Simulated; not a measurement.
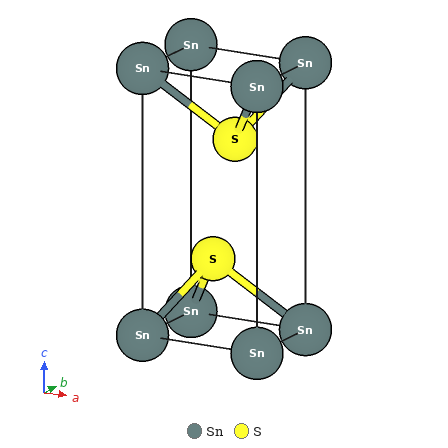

System: SnS₂, space group P-3m1 (No. 164). The picture shows the conventional cell.

The given structure:
```xyz
3
Lattice="3.6390 0.0000 0.0000 -1.8195 3.1515 0.0000 0.0000 0.0000 5.8680" Properties=species:S:1:pos:R:3 pbc="T T T"
Sn    0.0000    0.0000    0.0000
S     1.8195    1.0505    4.4010
S     0.0000    2.1010    1.4670
```

Computed with an electronic-structure code: plane-wave DFT, no spin polarisation; energies at scaled volumes of the given cell, shape and fractions fixed, counted from the fit's minimum, third-order Birch-Murnaghan fit. Level: PBEsol.

k mesh 8×8×5; occupations Fermi–Dirac; smearing width 0.05 eV; potentials built-in PAW; wave cutoff 420 eV; density cutoff 1680 eV.

What does the calculation give for the energy and pressure against volume? The volume takes the values 21.09, 21.53, 21.98, 22.43, 22.88, 23.33, 23.78 Å³/atom.

A third-order Birch–Murnaghan fit gives V0 = 22.75 Å³/atom, B0 = 80.3 GPa and B′ = 4.7. The energy is 35.25 meV/atom at volume 21.09 Å³/atom and 10.70 meV/atom at 23.78 Å³/atom; the lowest computed point is at volume 22.88 Å³/atom (0.19 meV/atom). The pressure falls from 7.30 GPa at volume 21.09 Å³/atom to −3.20 GPa at 23.78 Å³/atom, and changes sign near 22.75 Å³/atom.

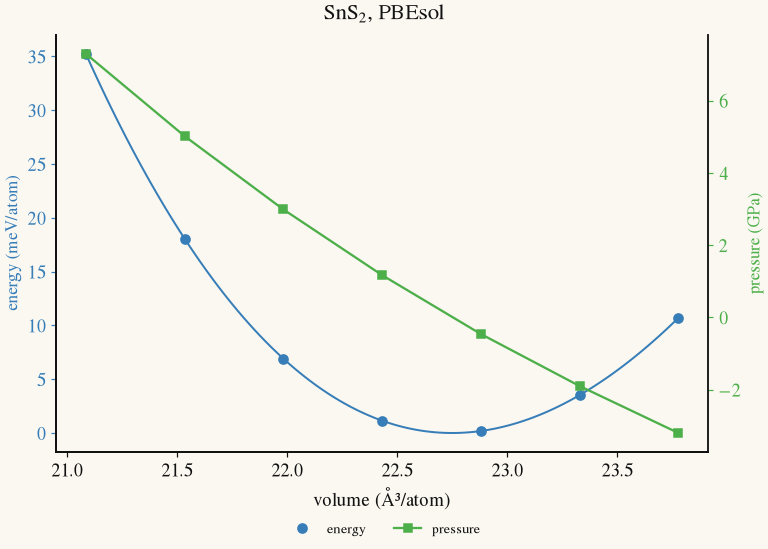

Caveats: the atomic fractions, and in a volume scan the shape, are frozen while scaling, which makes layered, chain and framework solids too stiff.

A run of the PBEsol equation of state behind this (3 atoms in its input) took 21 s (wall time) on one thread of Intel Xeon at 2.3 GHz. The host was shared with other jobs. The program was a development build.
